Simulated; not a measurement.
**Single-point calculation, with input and output: Pt4CSe8SO (part 2 of 2)**

The same run, continued: Pt4CSe8SO (slab, 15 atoms in the cell); DFT PBE+D3(BJ), scalar-relativistic, plane waves, PAW, no spin polarisation; cutoff 420 eV, 3×3×1 k-mesh, Gaussian smearing of 0.1 eV. The structure derives from an entry of the Crystallography Open Database. It belongs to a series of runs on one base structure; here: the whole at its places in the relaxed adsorbed structure.

Geometry of the input (Å; fractional positions):
```
7.5434  0.0000  0.0000
-3.7717  6.5328  0.0000
0.0000  0.0000  20.5608
Se 0.3333  0.1667  0.3891
Se 0.3333  0.6667  0.3891
Se 0.8333  0.1667  0.3891
Se 0.8333  0.6667  0.3891
Pt -0.0000  -0.0001  0.4518
Pt 0.0001  0.5001  0.4518
Pt 0.5000  -0.0001  0.4519
Pt 0.5000  0.5001  0.4514
Se 0.1681  0.3340  0.5141
Se 0.1664  0.8332  0.5145
Se 0.6662  0.3340  0.5141
Se 0.6662  0.8322  0.5142
O  0.4635  0.9819  0.6631
C  0.6423  1.0710  0.6641
S  0.8822  1.1909  0.6644
```

Output, continued
```
  k-point 0: bands = ["-99.3758", "-99.3714", "-99.3708", "-99.3681", "-53.6209", "-53.6203", "-53.6137", "-53.6128", "-53.6126", "-53.6097", "-53.6065", "-53.6054", "-53.5084", "-53.5041", "-53.5033", "-53.5009", "-48.3300", "-48.3298", "-48.3241", "-48.3240", "-48.3230", "-48.3229", "-48.3190", "-48.3189", "-48.3185", "-48.3184", "-48.3173", "-48.3172", "-48.3171", "-48.3169", "-48.3051", "-48.3050", "-48.2923", "-48.2916", "-48.2853", "-48.2850", "-48.2839", "-48.2837", "-48.2807", "-48.2802", "-48.2797", "-48.2796", "-48.2790", "-48.2789", "-48.2784", "-48.2777", "-48.2775", "-48.2703", "-48.2689", "-48.2662", "-48.2659", "-48.2655", "-48.2652", "-48.2645", "-48.2640", "-48.2515", "-23.8529", "-15.9239", "-14.9057", "-13.4830", "-13.4806", "-13.4716", "-13.3338", "-13.3302", "-13.3133", "-13.0832", "-8.8559", "-7.1022", "-7.0396", "-7.0269", "-6.9515", "-6.9382", "-6.9007", "-6.0432", "-6.0428", "-5.8857", "-5.5440", "-5.5429", "-5.5327", "-4.7885", "-4.7854", "-4.7780", "-4.6449", "-4.6427", "-4.6277", "-3.7615", "-3.7613", "-3.2838", "-3.2824", "-3.2769", "-3.2470", "-3.2287", "-3.2279", "-3.0264", "-2.9334", "-2.9088", "-2.8791", "-2.8707", "-2.8648", "-2.8553", "-2.7986", "-2.2931", "-2.2818", "-2.1779", "-2.0936", "-1.4448", "-1.0485", "-1.0477", "1.3266", "1.3621", "1.3648", "1.7063", "1.7160", "1.7299", "1.9421", "1.9456", "2.6829", "2.6837", "3.3576", "3.7225", "3.7472", "3.7997", "3.9955", "4.5009", "4.6811", "4.9474", "5.2394", "5.2465", "5.2959", "5.5663"]
  k-point 1: bands = ["-99.3758", "-99.3714", "-99.3708", "-99.3681", "-53.6203", "-53.6192", "-53.6140", "-53.6127", "-53.6119", "-53.6100", "-53.6080", "-53.6058", "-53.5084", "-53.5041", "-53.5033", "-53.5009", "-48.3300", "-48.3298", "-48.3240", "-48.3240", "-48.3230", "-48.3229", "-48.3190", "-48.3189", "-48.3185", "-48.3184", "-48.3173", "-48.3172", "-48.3171", "-48.3169", "-48.3051", "-48.3051", "-48.2923", "-48.2916", "-48.2852", "-48.2850", "-48.2839", "-48.2836", "-48.2807", "-48.2802", "-48.2798", "-48.2795", "-48.2790", "-48.2789", "-48.2785", "-48.2778", "-48.2775", "-48.2703", "-48.2689", "-48.2662", "-48.2659", "-48.2655", "-48.2652", "-48.2645", "-48.2640", "-48.2515", "-23.8529", "-15.9237", "-14.6289", "-13.9611", "-13.5475", "-13.5363", "-13.2736", "-13.2621", "-13.2073", "-13.1178", "-8.8522", "-7.0600", "-7.0352", "-7.0108", "-6.5247", "-6.5157", "-6.2630", "-6.0336", "-5.8744", "-5.6837", "-5.6821", "-5.6357", "-5.5985", "-5.4427", "-5.0940", "-5.0895", "-4.6860", "-4.4499", "-4.4442", "-4.3613", "-4.3562", "-4.2326", "-3.9353", "-3.9012", "-3.2252", "-3.2125", "-3.2064", "-3.0371", "-2.9765", "-2.8978", "-2.8469", "-2.8060", "-2.3385", "-2.3072", "-2.2905", "-1.8943", "-1.5978", "-1.5806", "-1.4525", "-1.1721", "-1.1263", "-1.0562", "0.6685", "0.7848", "0.8450", "0.8835", "1.2300", "1.2501", "1.6016", "1.6407", "2.6294", "2.6863", "3.9715", "4.0201", "4.5152", "4.5725", "4.5865", "4.9426", "5.1465", "5.2932", "5.5383", "5.6287", "5.9504", "6.0643"]
  k-point 2: bands = ["-99.3758", "-99.3714", "-99.3708", "-99.3681", "-53.6198", "-53.6195", "-53.6148", "-53.6131", "-53.6118", "-53.6092", "-53.6071", "-53.6068", "-53.5084", "-53.5041", "-53.5033", "-53.5009", "-48.3300", "-48.3298", "-48.3241", "-48.3239", "-48.3230", "-48.3228", "-48.3190", "-48.3189", "-48.3185", "-48.3184", "-48.3173", "-48.3172", "-48.3171", "-48.3169", "-48.3051", "-48.3050", "-48.2923", "-48.2916", "-48.2852", "-48.2850", "-48.2839", "-48.2837", "-48.2807", "-48.2802", "-48.2798", "-48.2795", "-48.2790", "-48.2789", "-48.2785", "-48.2778", "-48.2775", "-48.2703", "-48.2689", "-48.2662", "-48.2659", "-48.2655", "-48.2652", "-48.2645", "-48.2640", "-48.2515", "-23.8529", "-15.9239", "-14.6288", "-13.9610", "-13.5450", "-13.5390", "-13.2714", "-13.2643", "-13.2073", "-13.1178", "-8.8485", "-7.0645", "-7.0385", "-7.0122", "-6.5196", "-6.5148", "-6.2662", "-6.0338", "-5.8738", "-5.6828", "-5.6825", "-5.6357", "-5.5979", "-5.4438", "-5.0927", "-5.0907", "-4.6880", "-4.4496", "-4.4449", "-4.3632", "-4.3549", "-4.2329", "-3.9352", "-3.9020", "-3.2230", "-3.2134", "-3.2086", "-2.9918", "-2.9764", "-2.9120", "-2.8445", "-2.8242", "-2.3236", "-2.3113", "-2.3039", "-1.8936", "-1.5964", "-1.5827", "-1.4581", "-1.1708", "-1.1261", "-1.0546", "0.6707", "0.7807", "0.8455", "0.8741", "1.2514", "1.2585", "1.6081", "1.6409", "2.5982", "2.6678", "3.9647", "4.0621", "4.5420", "4.5865", "4.5927", "4.8202", "5.1140", "5.2621", "5.4427", "5.6662", "5.8839", "6.0578"]
  k-point 4: bands = ["-99.3758", "-99.3714", "-99.3708", "-99.3681", "-53.6203", "-53.6193", "-53.6138", "-53.6130", "-53.6118", "-53.6101", "-53.6080", "-53.6057", "-53.5084", "-53.5041", "-53.5033", "-53.5009", "-48.3300", "-48.3298", "-48.3240", "-48.3239", "-48.3229", "-48.3229", "-48.3190", "-48.3189", "-48.3185", "-48.3184", "-48.3173", "-48.3172", "-48.3171", "-48.3170", "-48.3051", "-48.3051", "-48.2923", "-48.2916", "-48.2853", "-48.2850", "-48.2839", "-48.2837", "-48.2808", "-48.2802", "-48.2797", "-48.2796", "-48.2790", "-48.2789", "-48.2784", "-48.2778", "-48.2775", "-48.2703", "-48.2689", "-48.2662", "-48.2659", "-48.2655", "-48.2652", "-48.2645", "-48.2640", "-48.2515", "-23.8529", "-15.9237", "-14.6289", "-13.9611", "-13.5470", "-13.5368", "-13.2735", "-13.2622", "-13.2073", "-13.1178", "-8.8522", "-7.0599", "-7.0356", "-7.0105", "-6.5243", "-6.5162", "-6.2629", "-6.0336", "-5.8744", "-5.6841", "-5.6816", "-5.6357", "-5.5987", "-5.4426", "-5.0944", "-5.0890", "-4.6859", "-4.4501", "-4.4439", "-4.3610", "-4.3565", "-4.2326", "-3.9358", "-3.9007", "-3.2248", "-3.2126", "-3.2069", "-3.0376", "-2.9763", "-2.8976", "-2.8469", "-2.8058", "-2.3385", "-2.3063", "-2.2917", "-1.8944", "-1.5985", "-1.5796", "-1.4524", "-1.1721", "-1.1264", "-1.0562", "0.6684", "0.7843", "0.8445", "0.8843", "1.2288", "1.2514", "1.6021", "1.6406", "2.6292", "2.6865", "3.9715", "4.0206", "4.5151", "4.5726", "4.5864", "4.9429", "5.1465", "5.2936", "5.5381", "5.6291", "5.9507", "6.0638"]
```

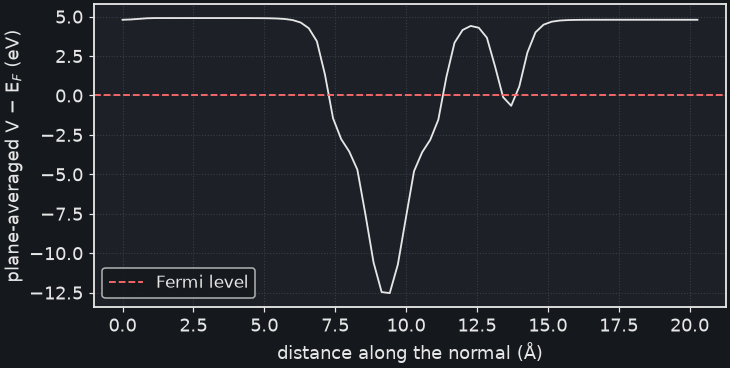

*Plane average of the electrostatic potential energy of an electron across the cell, from the Fermi level.*

The vacuum level lies 4.79 eV above the Fermi level on the upper side and 4.90 eV on the lower.

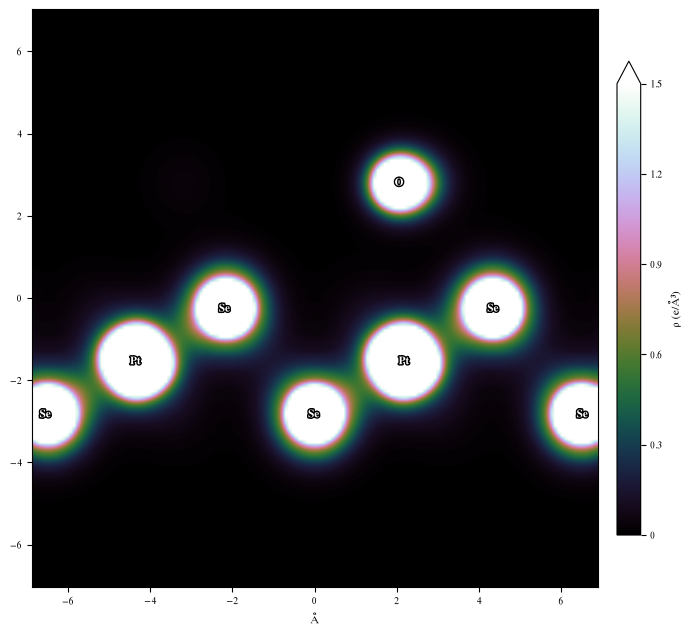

*Valence electron density on the (110) plane of the calculation cell, a cut from vacuum to vacuum.*

The section cuts through Se, Pt and O sites. Pt–Se (2.53 Å): the density is about 0.56 e/Å³ at the midpoint. The density dies away to nearly zero in the vacuum. The fields are those of the smooth PAW valence density.

Timing: the PBE+D3(BJ) single point behind this (15 atoms in its input) took 21 s of wall time on 4 threads of Arm Neoverse V2, with a peak memory of 2.8 GiB. The command was `dft run input.yaml --threads 4 --pin off --max-ram 10240MiB --backend cpu --events-out ev --progress --plain --runs-dir out`. The host was shared, so the time is rough. The program was a development build.
